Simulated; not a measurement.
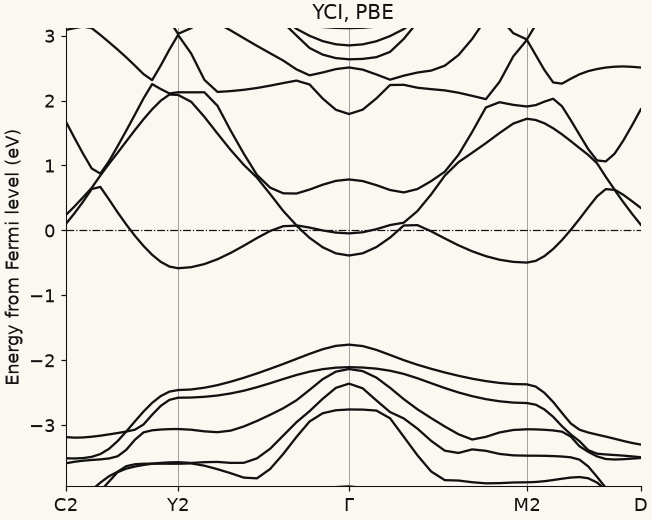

Band structure. Energies are counted from the Fermi level.

System: YCI, space group C2/m, 6 atoms in the cell.

```
Y C I
1.0
     0.00000    3.85782    0.00000
     3.57941   -1.92891    0.00000
     0.54014    0.00000  -10.37592
Y C I
2 2 2
Direct
  0.14700 0.29400 0.86400
  0.85300 0.70600 0.13600
  0.42366 0.84732 0.96940
  0.57634 0.15268 0.03060
  0.17070 0.34140 0.33240
  0.82930 0.65860 0.66760
```

Level of theory: DFT with PBE, PAW plane waves, no spin polarisation, 10×9×3 k mesh, 420 eV cutoff.

Question: Does this material conduct, going by its bands?

Answer: A metal: bands cross the Fermi level along this path.

Question: On which lines of the path do bands cross the Fermi level?

Answer: Bands cross the Fermi level on every line of the path.

Question: Which levels at C2 lie nearest to the Fermi level?

Answer: At C2 the nearest levels lie 3.19 eV below and 0.10 eV above the Fermi level.

The atoms aren't at rest in this cell (largest force 1.6 eV/Å), so the relaxed material can differ.

Cost: the run behind this (6 atoms in its input) took 73 s of wall time on one thread (processor not recorded). The program was a development build.
